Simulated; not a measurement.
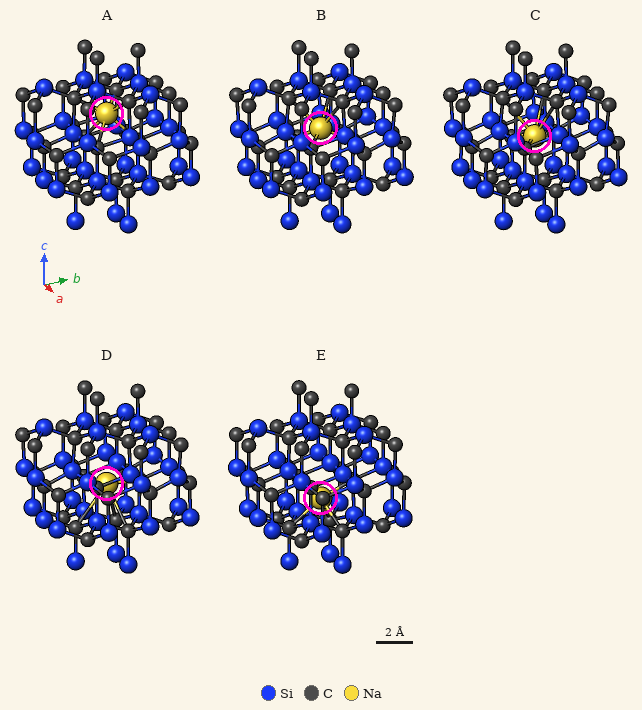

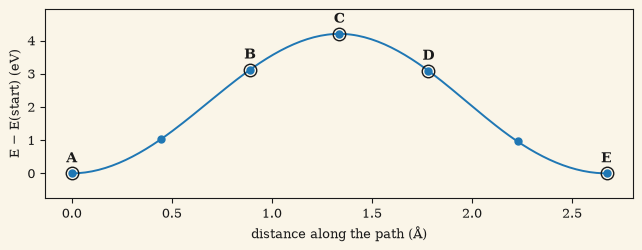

A search for the minimum-energy path of a defect cell of composition NaSi$_{16}$C$_{16}$ (cell charge +1) (33 atoms in the cell) by the nudged elastic band. Images are numbered from 0 (start) to 6 (end). Frames A to E are images 0, 2, 3, 4, 6. The picture is a ball-and-stick view of the atoms within 5.5 Å of the middle of the path, seen slightly off an axis. The moving atom is ringed, with any periodic copies. Bonds to atoms that aren't drawn are left out.

Theory: DFT PBE, scalar-relativistic, plane waves, PAW. Run with plane-wave cutoff 420 eV; k-point mesh 2 × 2 × 2; Gaussian smearing 0.02 eV; 5 movable images; climbing image.

> Read off the barrier and say what moves.

The two ends have the same energy, and the highest point, image 3, lies 4.20 eV above the start. The Na atom travels furthest, 2.54 Å from end to end, along −c, on a straight line. At the highest image its nearest neighbour (C) is 1.93 Å away, against 2.07 Å at the start, and the surrounding atoms stand up to 0.15 Å off the mean of their end positions. The band converged in 5 iterations, with a climbing image at the top.

Limits of the set-up: the periodic images lie only 6.2 Å apart, so the values are limited by the cell's size; the cell is charged, on a uniform background, and energies carry no finite-size correction.

The run took 2.8 min on 4 threads of Arm Neoverse V1, with other jobs on the host, peak memory 2.1 GiB.
